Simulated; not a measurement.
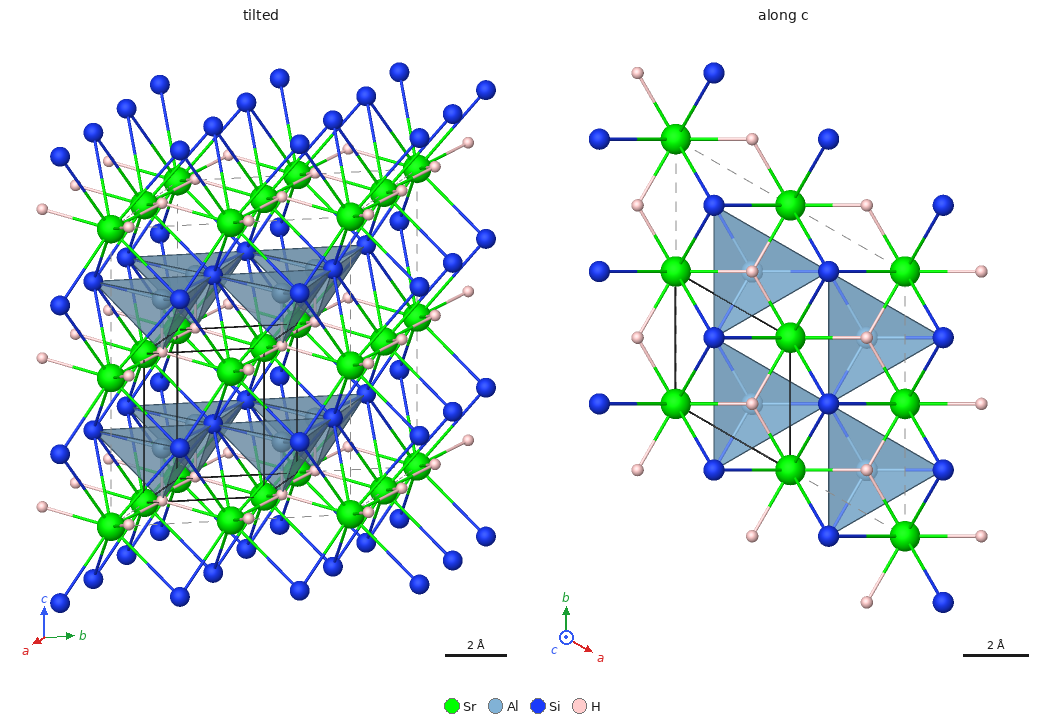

A polyhedral rendering, viewed slightly off an axis and along the c axis. One conventional unit cell is drawn solid; the view covers 2×2×2 cells. Some atoms of the next cells are drawn as well.

SrAlSiH, space group P3m1 (No. 156), a = 4.10 Å, b = 4.10 Å, c = 5.04 Å, α = 90.00°, β = 90.00°, γ = 120.00°.

Level of theory and settings: DFT PBEsol, scalar-relativistic, plane waves, PAW, wavefunction cutoff 420 eV, a 9×9×8 mesh of k-points, Gaussian smearing of 0.05 eV, no spin polarisation.

> How large a gap does the method give, if there is one?

A semiconductor at this level, with a gap of 0.68 eV on the k-mesh (the true edges may lie between mesh points, so the gap can be somewhat smaller).

> How far is the cell from zero pressure?

The computed pressure is 1.9 GPa (compressed: it would expand). The stress isn't hydrostatic: its largest component is 4.0 GPa in size.

The model was built from a structure listed in the Materials Project. The cell was then strained or its atoms displaced on purpose. It was run through an electronic-structure code as a DFT input.

The PBEsol single point behind this (4 atoms in its input) needed 9.5 s of wall time on one thread (processor not recorded). Command: `dft run input.yaml --threads 1 --pin off --max-ram 1228MiB --backend cpu --events-out ev --progress --plain --runs-dir out`. The program was a development build.
